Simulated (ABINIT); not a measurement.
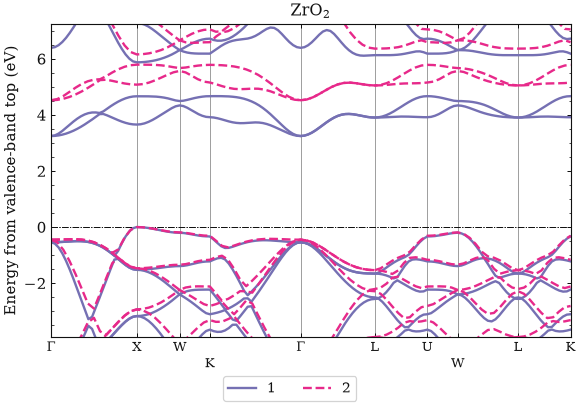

Band structures of fluorite-type ZrO₂, space group Fm-3m, 3 atoms in the primitive cell (cubic a = 5.090 Å), by two methods on the same cell. Each is counted from its own valence-band top.

Question: Which curve is which? The methods: LDA, TB-mBJ.

Answer: 1 is LDA; 2 is TB-mBJ. LDA gives a gap of 3.25 eV along the path and TB-mBJ gives a gap of 4.52 eV along the path.

Settings. LDA: PseudoDojo NC SR LDA v0.4 stringent, no spin polarisation, no spin-orbit coupling, 9×9×9 k mesh, 1252 eV cutoff, Fermi-Dirac smearing of 0.05 eV (ABINIT). TB-mBJ: JTH PAW LDA v2.0, no spin polarisation, no spin-orbit coupling, 9×9×9 k mesh, 762 eV cutoff, Fermi-Dirac smearing of 0.05 eV (ABINIT).

The usual form of ZrO2 is monoclinic (baddeleyite). LDA, GGA and most meta-GGA functionals understate gaps. TB-mBJ: the constant c of TB-mBJ comes from the pseudo density here, which moves gaps by up to 0.3 eV between sets of potentials. TB-mBJ: the PAW data sets were made with another functional. The cell is at −10 GPa in LDA.

Wall time of the runs with 3 atoms in the input: LDA band structure, 3.4 min on one thread of Arm Neoverse V2; TB-mBJ band structure, 15 min on one thread of Arm Neoverse N1. Launch command: `abinit run.abi > log 2>&1`. The times give a sense of scale, and aren't a controlled comparison. The hosts were shared with other jobs, which can slow a run.
